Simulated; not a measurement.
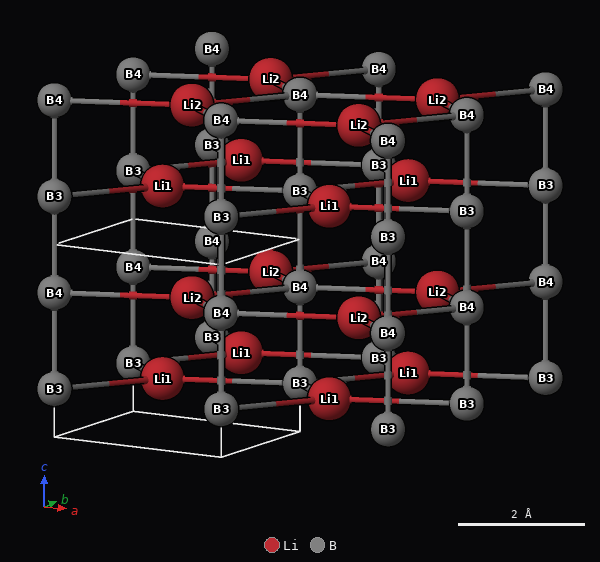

The starting point is a symmetric starting cell of LiB. The picture is a ball-and-stick view of the cell of the calculation, repeated 2 × 2 × 2 with one cell outlined, seen slightly off an axis.

Method: DFT PBE, scalar-relativistic, plane waves, PAW. Settings: plane-wave cutoff 420 eV; k-point mesh 12 × 12 × 14; occupations gaussian; smearing width 0.1 eV; no spin polarisation.

The variant: The cell is strained by −3.4 % along c and −1.9 % across it (volume −7.2 %) and atoms are displaced by 0.06 Å relative to the cell: B3 0.05 Å along −c, Li1 0.06 Å along +c. No relaxation follows. The starting cell wasn't computed here and needn't be at equilibrium, so the pressure needn't be due to the change alone.

Input file:
```yaml
crystal:
  lattice:
    - [3.9317150866, 0.0, 0.0]
    - [-1.9658575433, 3.4049651454, 0.0]
    - [0.0, 0.0, 2.9887443714]
  atoms:
    - { symbol: Li, position: [0.33333333, 0.66666667, 0.2712843125] }
    - { symbol: Li, position: [0.66666667, 0.33333333, 0.7287156875] }
    - { symbol: B, position: [0.0, 0.0, 0.2327247096] }
    - { symbol: B, position: [0.0, 0.0, 0.7672752904] }
basis:
  ecutwfc: 420
kpoints:
  mp_grid: { grid: [12, 12, 14] }
hamiltonian:
  xc: pbe
scf:
  occupations: { method: gaussian, width: 0.1 }
output:
  forces: true
  stress: true
  eigenvalues: true
```

Run as
```bash
dft run input.yaml --threads 1 --pin off --max-ram 1331MiB --backend cpu --events-out ev --progress --plain --runs-dir out
```

What does the calculation give for the changed structure?

Answer. The pressure is 12.0 GPa (not all of it need come from the change, since the unchanged cell can be under pressure at this level too). The principal stresses (compression positive) are 31.8 GPa along c and 2.1 GPa across it. The largest forces, 5.9 eV/Å, act on B3 and B4; on B3 it points along +c. The forces point partly back along the displacements (cosine −0.66). Some distances before and after: B–B 1.548 → 1.391 to 1.598 Å, B–Li 2.785 → 2.711 to 2.724 Å, B–Li 2.315 → 2.273 Å. The space group (tolerance 0.01 Å) goes from P6_3/mmc (No. 194) to P-3m1 (No. 164).

The changed structure in the same view:

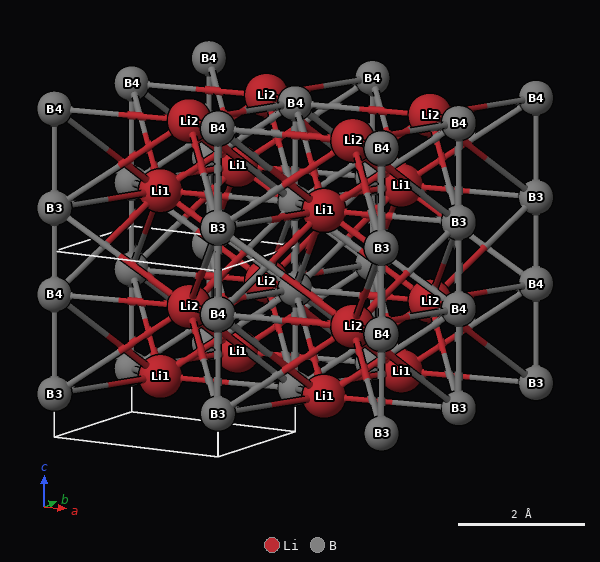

Time and hardware: the PBE single point behind this (4 atoms in its input) took 14 s on one thread (processor not recorded). The program was a development build.
